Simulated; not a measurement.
Input structure:

```xyz
3
Lattice="4.3813 0.0000 0.0000 -2.1907 3.7944 0.0000 0.0000 0.0000 2.6983" Properties=species:S:1:pos:R:3 pbc="T T T"
Ir    0.0000    0.0000    0.0000
Ir    0.0000    2.5296    1.3492
Ir    2.1907    1.2648    1.3492
```

### Interpret the file: composition, symmetry and coordination.

The element is iridium. The space group is P6/mmm (No. 191); the lattice is primitive hexagonal. In terms of structure types, this is ω phase (AlB₂-like). The cell holds three atoms. Numbers of contacts at bonding distance: Ir 2 to 5 (mean 4.0). Some metal-metal contacts may not be counted.

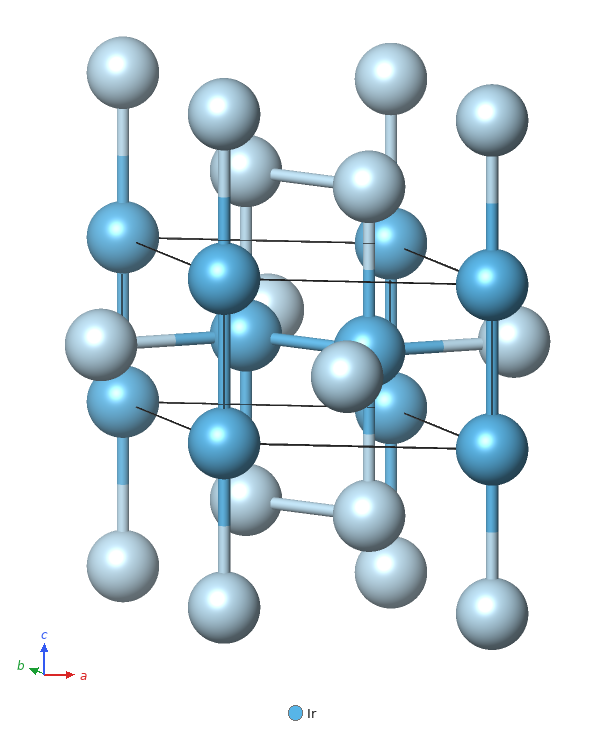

A ball-and-stick rendering, viewed slightly off an axis. The frame is the conventional unit cell; atoms at its boundary are shown with their periodic copies. Neighbours across the faces are drawn wherever a bond reaches them, in fainter colours.

The structure comes from a structure listed in the Materials Project, with elements exchanged, so it need not be a known form of the compound. Atoms and cell were optimised with the program, DFT PBE, scalar-relativistic, plane waves, PAW.

Run time: the PBE cell relaxation behind this (3 atoms in its input) took 36 s of wall time on one thread of Intel Xeon Platinum 8375C (Ice Lake), with a peak memory of 0.52 GiB. Command: `dft run input.yaml --threads 1 --pin off --max-ram 2560MiB --backend cpu --events-out ev --progress --plain --runs-dir out`. The host was shared, and the program was a development build.
